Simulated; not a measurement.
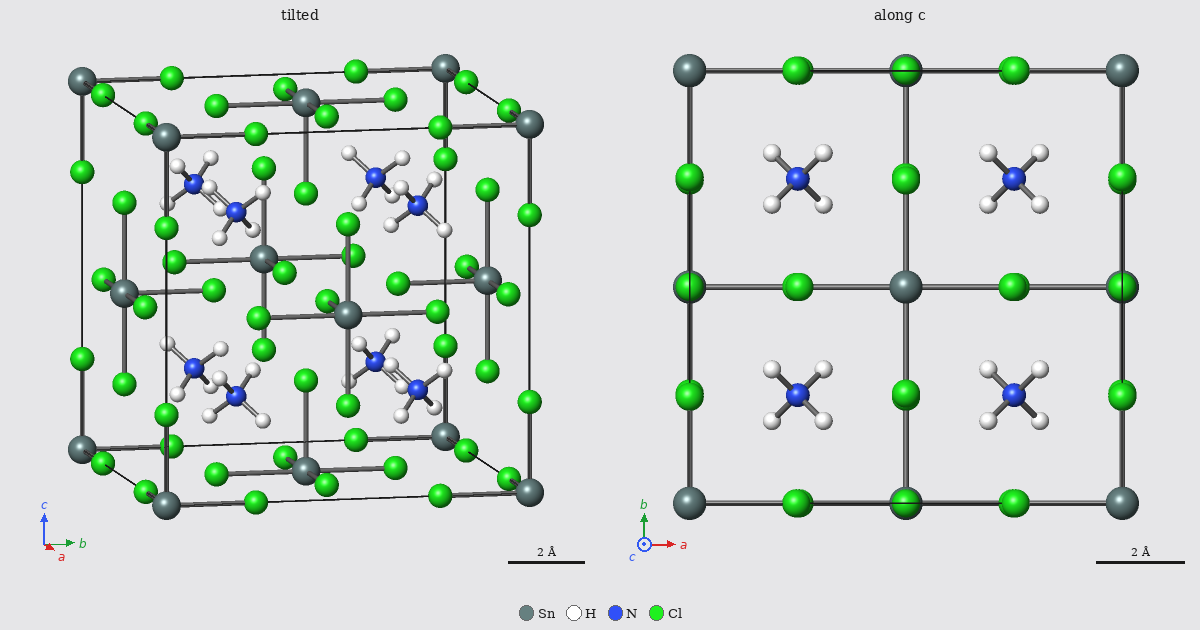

We look at a ball-and-stick model of the crystal slightly off an axis and along the c axis. The edges of the conventional unit cell are marked.

SnH$_{8}$N$_{2}$Cl$_{6}$, space group Fm-3m (No. 225), a = 9.921 Å, b = 9.921 Å, c = 9.921 Å, α = 90.00°, β = 90.00°, γ = 90.00°. The structure comes from a structure listed in the Materials Project. Earlier steps of the study may have refined or changed the cell and positions. A calculation with the program used it as input.

This one geometry was computed with an electronic-structure code (DFT, plane waves, PAW) at five levels of theory: HSE06, r2SCAN, PBE with spin-orbit coupling, PBE0 and PBE.

Which level gives the highest pressure at this volume, and what does that say about its equilibrium volume?

Answer. Highest: PBE with spin-orbit coupling (2.8 GPa) and PBE (2.8 GPa), which points to the largest equilibrium volume. Lowest, with the smallest volume: HSE06 (0.9 GPa), r2SCAN (0.7 GPa) and PBE0 (0.8 GPa). Levels within 0.5 GPa of each other can't be told apart.

How does the band gap change with the level of theory?

Answer. PBE with spin-orbit coupling: a gap of 2.32 eV, direct; PBE: a gap of 2.34 eV, direct; r2SCAN: a gap of 2.81 eV, direct; HSE06: a gap of 3.64 eV, direct; PBE0: a gap of 4.37 eV, direct.

Collect the results in a table.

Answer.
| level | cutoff (eV) | k-mesh of the run's cell | gap (eV) | pressure (GPa) |
| --- | --- | --- | --- | --- |
| HSE06 | 420 | 4×4×4 | 3.64 | 0.9 |
| r2SCAN | 500 | 4×4×4 | 2.81 | 0.7 |
| PBE with spin-orbit coupling | 420 | 4×4×4 | 2.32 | 2.8 |
| PBE0 | 420 | 4×4×4 | 4.37 | 0.8 |
| PBE | 420 | 4×4×4 | 2.34 | 2.8 |

Gaps are taken on the k-mesh, the band path or extra points of each run.

Run times: 5 timed runs behind this (inputs of 17 atoms) took 2 to 66 s of wall time each (median 4.7 s), on one NVIDIA H100 GPU, with 4 threads of AMD EPYC 7R13 (Zen 3). Of these: PBE band structure, 2 s; r2SCAN single point, 2.4 s; HSE06 single point, 38 s; PBE0 single point, 66 s. The times give a sense of scale, and aren't a controlled comparison. The hosts were shared, and the program was a development build.
